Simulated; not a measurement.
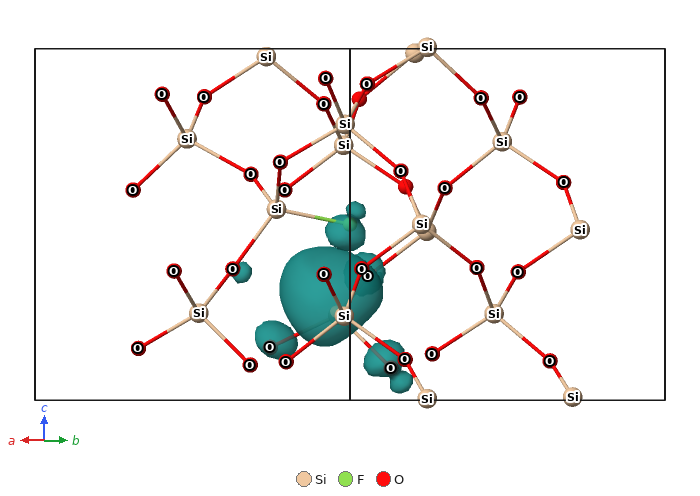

Figure 1: F on an oxygen site in SiO2 (48-site supercell, relaxed). Density of the Kohn–Sham states between +0.75 and +1.01 eV from the Fermi level (set midway between the highest filled and lowest empty level), scaled to one electron: teal surface at 0.04 1/Å³, in the supercell (defect at the centre) seen along [110].

Host space group I-42d; k mesh 2×2×2, Gaussian smearing of 0.05 eV; spin-polarised. The whole host distorts in the relaxation (its database cell isn't a minimum at this level), so more than the defect changes. The F atom has relaxed 1.2 Å away from where it was put; distances are from its end position. Periodic copies of the defect are only 9.5 Å apart, so its states may overlap. The defect started at one place with small seeded moments; other sites and spin states weren't tried.

Method: DFT PBE, scalar-relativistic, plane waves, PAW.

In a PAW calculation such maps are meaningful between the atoms, not at the nuclei.

> Is this a localised defect state, and where does it sit?

The state is localised: about 85 % of it stands above the even share that like atoms far from the site hold, and about 15 % lies on the two atoms within 1.9 Å of the site, out of 48. The largest shares are on one Si atom 2.6 Å from the site (30 %), the F atom at the site (15 %), one O atom 3.8 Å from the site (10 %) and one O atom 3.5 Å from the site (10 %). Shares are sums over atomic cells sized by the Bader volumes. Projected on a minimal set of atomic orbitals, a measure other than the cells, its character is Si 3s (40 %), Si 3p (35 %) and O 2p (15 %). The window holds 1 spin-orbital, empty, all of one spin. The perfect supercell's gap on this k mesh is 6.0 eV (semilocal functionals narrow gaps, and a coarse mesh can miss the band edges).

Run times: 4 timed runs behind this (inputs of 48 atoms) took 8.7 s to 8.6 min of wall time each, on 4 threads of Arm Neoverse V1. Launch command: `dft run input.yaml --threads 4 --pin off --max-ram 10240MiB --backend cpu --events-out ev --progress --plain --runs-dir out`. The machines were shared, so the times are rough. The program was a development build.
